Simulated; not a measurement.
A structure file:

```yaml
crystal:
  lattice:
    - [5.77000, 0.00000, 0.00000]
    - [0.00000, 5.77000, 0.00000]
    - [0.00000, 0.00000, 5.77000]
  atoms:
    - { symbol: In, position: [0.00000, 0.00000, 0.00000] }
    - { symbol: Te, position: [0.00000, 0.00000, 0.50000] }
    - { symbol: In, position: [0.00000, 0.50000, 0.50000] }
    - { symbol: Te, position: [0.00000, 0.50000, 0.00000] }
    - { symbol: In, position: [0.50000, 0.00000, 0.50000] }
    - { symbol: Te, position: [0.50000, 0.00000, 0.00000] }
    - { symbol: In, position: [0.50000, 0.50000, 0.00000] }
    - { symbol: Te, position: [0.50000, 0.50000, 0.50000] }
```

### Give a crystallographic description of this input.

Its composition is InTe. Its lattice is face-centred cubic, its space group Fm-3m (No. 225). Among the common structure types it is rock salt (NaCl type). It has 8 atoms to the cell (4 In, 4 Te). Each In atom has six Te in an octahedral arrangement at 2.88 Å around it. About every Te there are six In in an octahedral arrangement at 2.88 Å. The bonds build a three-dimensional framework.

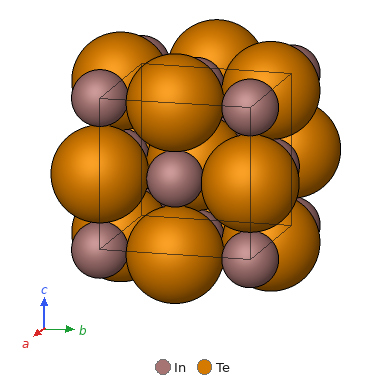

This space-filling model is shown slightly off an axis. Thin lines show the conventional unit cell, with boundary atoms drawn in all their periodic places.

Starting structure: a structure as deposited in the Crystallography Open Database. Earlier steps of the study may have refined or changed the cell and positions. It was set up as input for a calculation with the program.

The PBEsol single point behind this (16 atoms in its input) was stopped at its time limit after 34 s of wall time on 4 threads of AMD EPYC 7571. Command: `dft run input.yaml --threads 4 --pin off --max-ram 5120MiB --backend cpu --events-out ev --progress --plain --runs-dir out`. The host was shared with other jobs. The program was a development build.
